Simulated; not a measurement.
BaWO4

Input

```
crystal:
  lattice:
    - [-2.8031621311, 2.8031621311, 6.276526919]
    - [2.8031621311, -2.8031621311, 6.276526919]
    - [2.8031621311, 2.8031621311, -6.276526919]
  atoms:
    - { symbol: Ba, position: [0.25, 0.75, 0.5] }
    - { symbol: Ba, position: [0.5, 0.5, 0.0] }
    - { symbol: W, position: [0.75, 0.25, 0.5] }
    - { symbol: W, position: [0.0, 0.0, 0.0] }
    - { symbol: O, position: [0.1517470253, 0.0488458533, 0.3595759101] }
    - { symbol: O, position: [0.6892699432, 0.7921711152, 0.6404240899] }
    - { symbol: O, position: [0.0607300568, 0.4578288848, 0.8595759101] }
    - { symbol: O, position: [0.5421711152, 0.4017470253, 0.6029011719] }
    - { symbol: O, position: [0.2078288848, 0.8482529747, 0.8970988281] }
    - { symbol: O, position: [0.9511541467, 0.3107300568, 0.1029011719] }
    - { symbol: O, position: [0.7988458533, 0.9392699432, 0.3970988281] }
    - { symbol: O, position: [0.5982529747, 0.2011541467, 0.1404240899] }
basis:
  ecutwfc: 420
kpoints:
  mp_grid: { grid: [6, 6, 6] }
hamiltonian:
  xc: pbesol
scf:
  occupations: { method: fixed }
output:
  forces: true
  stress: true
  eigenvalues: true
  write_density: true
  write_potential: true
  elf: true
  volumetric_format: npy
relax:
  adjacent_minimum: "off"
  f_tol: 0.001
  max_steps: 60
  cell: { stress_tol: 0.01 }
```

Launched as:

```sh
dft run input.yaml --threads 4 --pin off --max-ram 12288MiB --backend cpu --events-out ev --progress --plain --runs-dir out
```

Below, planes, directions and counts refer to the conventional cell (a = 5.61 Å, b = 5.61 Å, c = 12.55 Å, α = 90.00°, β = 90.00°, γ = 90.00°).

The fields are those of the relaxed geometry.

Space group I4₁/a; a structure from a database of computed crystals, not necessarily the ambient phase.

Level of theory: DFT PBEsol, scalar-relativistic, plane waves, PAW.

> What will maps of the valence pseudo-density and electron localisation function show?

W–O (1.79 Å): ρ is about 1.6 e/Å³ halfway; the ELF peaks at about 0.75 in the valence shell of O, 0.5 Å from its nucleus, and drops to about 0.30 between the two atoms.
Ba–O (2.71 Å): ρ at the midpoint is about 0.24 e/Å³, with its minimum of 0.2 e/Å³ about 1.5 Å from Ba; the ELF is about 0.15 at the midpoint; a closed-shell, largely ionic contact.
Ba–O (2.76 Å): ρ at the midpoint is about 0.22 e/Å³, with its minimum of 0.19 e/Å³ about 1.5 Å from Ba; the ELF is about 0.15 at the midpoint: a largely ionic contact.

> Metal or insulator at this level of theory?

It is gapped, with a Kohn–Sham gap of 4.7 eV on the k-point mesh (the band edges may lie off the mesh, which would make the gap smaller).

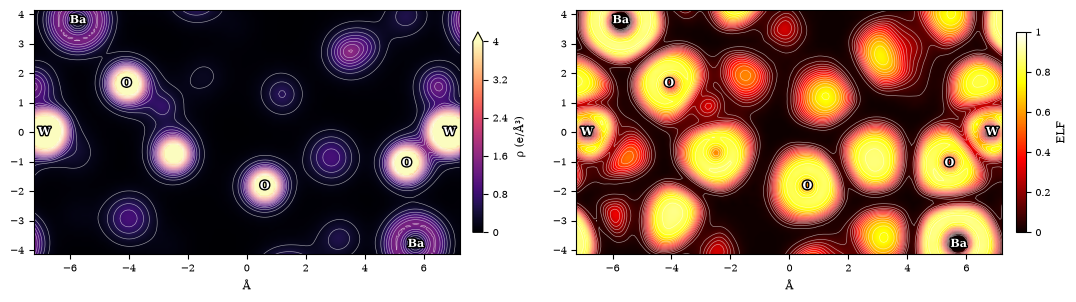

Computed valence pseudo-density and electron localisation function on the (111) plane of the conventional cell, in this order. Atoms just off the plane (Ba, 0.9 Å away, W, 0.9 Å away and O, 0.3 Å away) can leave unmarked features too.

The PBEsol cell relaxation behind this (12 atoms in its input) took 11 s on 4 threads of AMD EPYC 9R45 (Zen 5), with a peak memory of 0.91 GiB. The host was shared with other jobs. The program was a development build.
